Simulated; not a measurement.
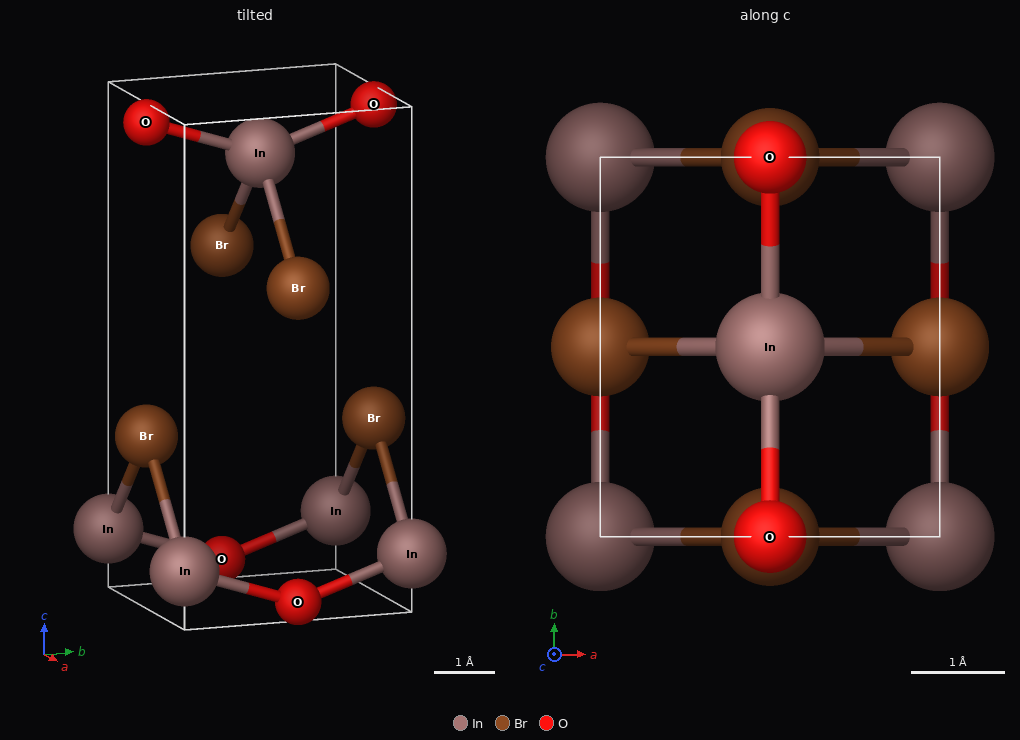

This ball-and-stick model is shown slightly off an axis and along the c axis. Thin lines show the conventional unit cell, with boundary atoms drawn in all their periodic places. Cell: a = 3.66 Å, b = 4.09 Å, c = 8.71 Å, α = 90.00°, β = 90.00°, γ = 90.00°.

The structure comes from a structure listed in the Materials Project. Earlier steps of the study may have refined or changed the cell and positions. An electronic-structure calculation with the program was run on it.

> In words:

Formula: InBrO. It takes space group Pmmn (No. 59) on a primitive orthorhombic lattice. With Z = 2, the cell contains 2 In, 2 Br, 2 O. Each In atom has four O and two Br (about 2.2 to 2.3 Å to O, 2.7 Å to Br) around it. Br bonds to two In in a bent arrangement at about 2.7 Å. O is linked to four In at about 2.2 to 2.3 Å. The contacts within bonding distance build InBrO layers parallel to (001).

Computational set-up: DFT PBEsol, scalar-relativistic, plane waves, PAW, a cutoff energy of 420 eV, 8×8×4 k-mesh, Gaussian smearing of 0.02 eV, no spin polarisation.

> Metal or not?

A semiconductor at this level, with a gap of 1.96 eV, indirect.

> What net charge does each kind of atom have (Bader)?

In +1.68 e; Br -0.47 e; O -1.20 e.

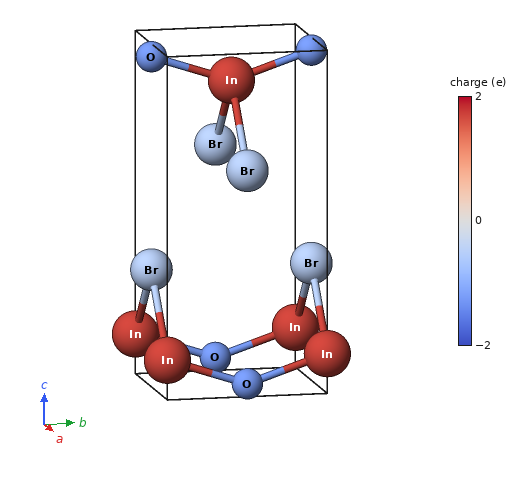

The atoms coloured by those charges. The run's cell of 6 atoms is drawn.

> Does this geometry sit at a stationary point of the energy?

No. The largest force is 0.20 eV/Å, on Br. The pressure is -1.6 GPa, so the cell would contract.

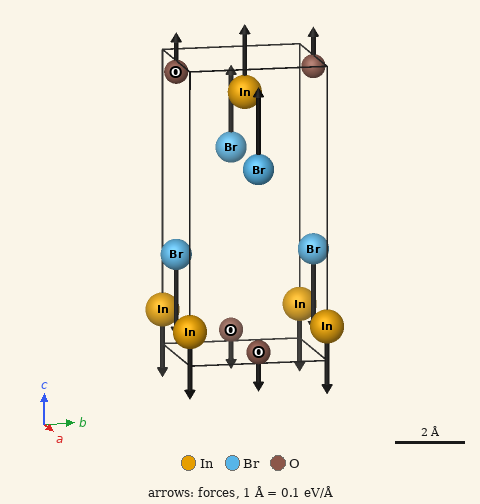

The forces as arrows. The run's cell of 6 atoms is drawn.

Run time: the PBEsol single point behind this (6 atoms in its input) took 3.4 min of wall time on one thread of Intel Xeon Platinum 8259CL (Skylake/Cascade Lake). The command was `dft run input.yaml --threads 1 --pin off --max-ram 2560MiB --backend cpu --events-out ev --progress --plain --runs-dir out`. The host was shared, so the time is rough. The program was a development build.
